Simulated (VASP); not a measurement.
# Cu3Sn: 7 runs along one coordinate

System: Cu3Sn (Fm-3m, 4 atoms in the cell).
Method: Kohn-Sham DFT of a periodic cell, PBEsol, VASP PAW PBE potentials, recommended, no spin polarisation (VASP 6.6.1).

The 7 runs differ only in the geometry, by an even scaling of the cell at fixed fractional positions. The structure derives from a Materials Project entry.

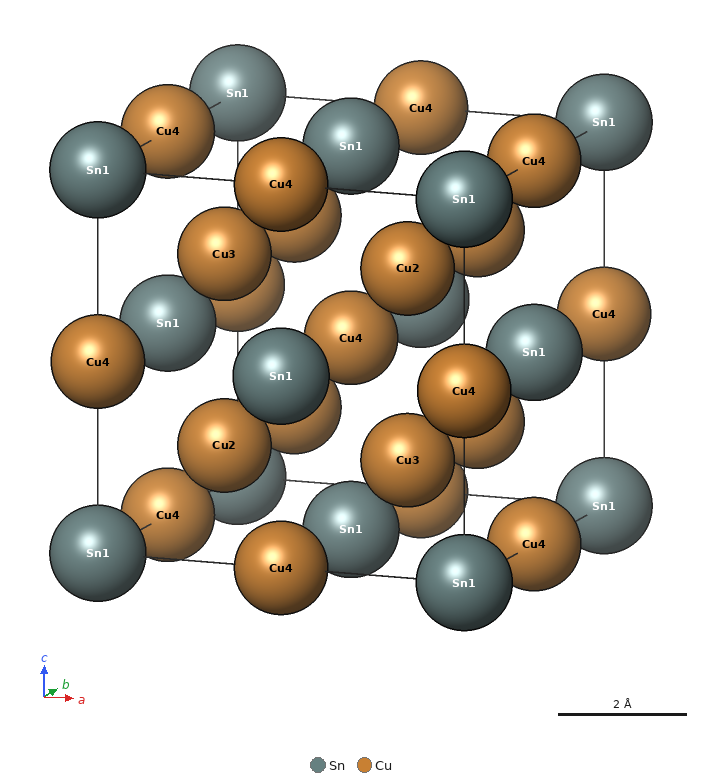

Figure 1. The structure of run 4 (spheres-only view of the cell 4 times as large as that of the calculation, set on its symmetry axes, seen slightly off an axis; atoms are numbered from 1 in the order of the input). An atom can appear more than once, as a periodic image.

### INCAR of run 4
```
SYSTEM = Cu3Sn
  ALGO = Normal
  EDIFF = 1E-7
  ENCUT = 520
  GGA = PS
  ISIF = 2
  ISMEAR = -1
  LASPH = .True.
  LCHARG = .True.
  LELF = .True.
  LREAL = .False.
  LVHAR = .True.
  LWAVE = .False.
  NBANDS = 32
  NELM = 80
  PREC = Accurate
  SIGMA = 0.05
```

### KPOINTS of run 4
```
k-points
0
Gamma
  8 8 8
  0 0 0
```

### POSCAR of run 4
```
Cu3Sn
1.0
    0.0000000000      3.0830250000      3.0830250000
    3.0830250000      0.0000000000      3.0830250000
    3.0830250000      3.0830250000      0.0000000000
Sn Cu
1 3
Direct
    0.0000000000      0.0000000000      0.0000000000
    0.2500000000      0.2500000000      0.2500000000
    0.7500000000      0.7500000000      0.7500000000
    0.5000000000      0.5000000000      0.5000000000
```

Command:
```bash
cat potpaw_PBE.64/Sn_d/POTCAR potpaw_PBE.64/Cu/POTCAR > POTCAR
mpirun -np 1 vasp_std > vasp.out
```

Run 2 has the same physical settings and fractional positions; its lattice vectors (Å) are:
```
   0.000000    3.041357    3.041357
   3.041357    0.000000    3.041357
   3.041357    3.041357    0.000000
```

### Results, with one run withheld

```csv
run,volume per atom (Å³),"free energy per atom, from the lowest run given (meV)",pressure (GPa)
1,13.773,0.00,1.38
2,14.066,?,?
3,14.359,4.12,−3.66
4,14.652,12.56,−5.74
5,14.945,24.54,−7.56
6,15.238,39.64,−9.14
7,15.531,57.45,−10.50
```

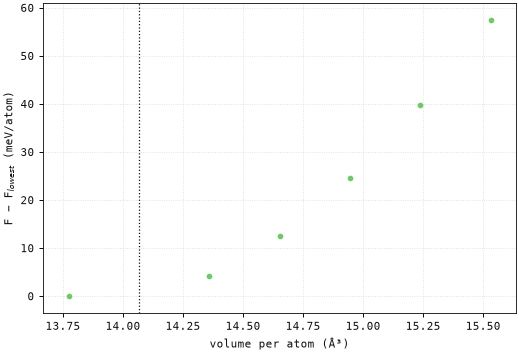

Figure 2. Free energy per atom of the runs given; the dotted line marks run 2.

Fit the runs given and predict run 2.

A cubic polynomial in V^(−2/3) (the Birch–Murnaghan form), fitted to the 6 runs given, misses them by under 0.01 meV per atom. With x = V^(−2/3) − 0.16641 Å⁻², it reads F = 15.456 − 5088.7 x + 3.8971e+05 x² + 1.5388e+06 x³ (meV per atom). At run 2 it gives −0.25 meV per atom, and the run itself gives −0.25. The slope of the fit gives a pressure −dF/dV of −1.18 GPa there, and the run prints −1.31 GPa. The two needn't agree exactly: the fit is approximate, and the printed stress carries an error of its own. The fit has its minimum at 13.933 Å³ per atom, where V d²F/dV² gives 128 GPa: the bulk modulus at this level, since symmetry fixes the shape and the positions.

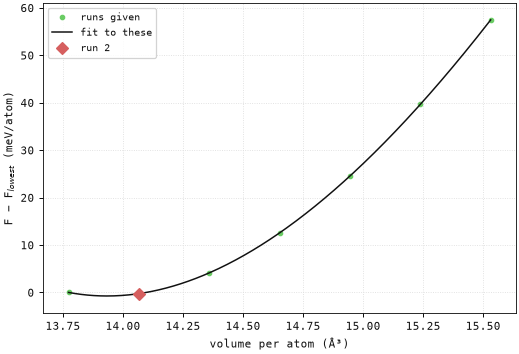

Figure 3. The fit and the withheld run.

### OSZICAR and lines of OUTCAR (run 2)
```
N       E                     dE             d eps       ncg     rms          rms(c)
DAV:   1     0.398173989581E+03    0.39817E+03   -0.20524E+04  1928   0.253E+03
DAV:   2     0.289450637737E+02   -0.36923E+03   -0.35249E+03  1856   0.478E+02
DAV:   3    -0.188101758577E+02   -0.47755E+02   -0.45551E+02  2088   0.190E+02
DAV:   4    -0.203064828286E+02   -0.14963E+01   -0.14935E+01  2384   0.413E+01
DAV:   5    -0.203727463515E+02   -0.66264E-01   -0.66259E-01  2904   0.707E+00    0.150E+01
DAV:   6    -0.192580963743E+02    0.11146E+01   -0.34742E+01  2232   0.118E+02    0.958E+00
DAV:   7    -0.170266526996E+02    0.22314E+01   -0.81233E+00  2144   0.607E+01    0.181E+00
DAV:   8    -0.170397018651E+02   -0.13049E-01   -0.66317E-01  2648   0.184E+01    0.148E+00
DAV:   9    -0.170267336285E+02    0.12968E-01   -0.11304E-01  2584   0.111E+01    0.103E+00
DAV:  10    -0.170064583986E+02    0.20275E-01   -0.45558E-02  2400   0.436E+00    0.231E-01
DAV:  11    -0.170060413529E+02    0.41705E-03   -0.36716E-03  2904   0.678E-01    0.113E-01
DAV:  12    -0.170058410855E+02    0.20027E-03   -0.60212E-04  2608   0.495E-01    0.234E-02
DAV:  13    -0.170058440574E+02   -0.29719E-05   -0.78047E-05  2792   0.157E-01    0.476E-03
DAV:  14    -0.170058447865E+02   -0.72912E-06   -0.57888E-06  2840   0.307E-02    0.455E-03
DAV:  15    -0.170058444320E+02    0.35447E-06   -0.97530E-07  2176   0.235E-02    0.105E-03
DAV:  16    -0.170058444204E+02    0.11597E-07   -0.22972E-07  1704   0.718E-03
   1 F= -.17005844E+02 E0= -.17000402E+02  d E =-.108848E-01
[... from OUTCAR:]
  free energy    TOTEN  =       -17.00584442 eV
  energy without entropy =      -16.99495960  energy(sigma->0) =      -17.00040201
 E-fermi :   9.3791     XC(G=0): -12.5118     alpha+bet :-14.8772
  free  energy   TOTEN  =       -17.0058444204 eV
  energy  without entropy=      -16.9949595980  energy(sigma->0) =      -17.00040201
```

Wall times with 4 atoms in the input: PBEsol single point, 25 s; PBEsol equation of state (6 runs), 24 to 41 s each. They ran on one MPI rank of Intel Xeon 6975P-C (Granite Rapids). The times give a sense of scale, and aren't a controlled comparison. The hosts were shared, so the times are rough.
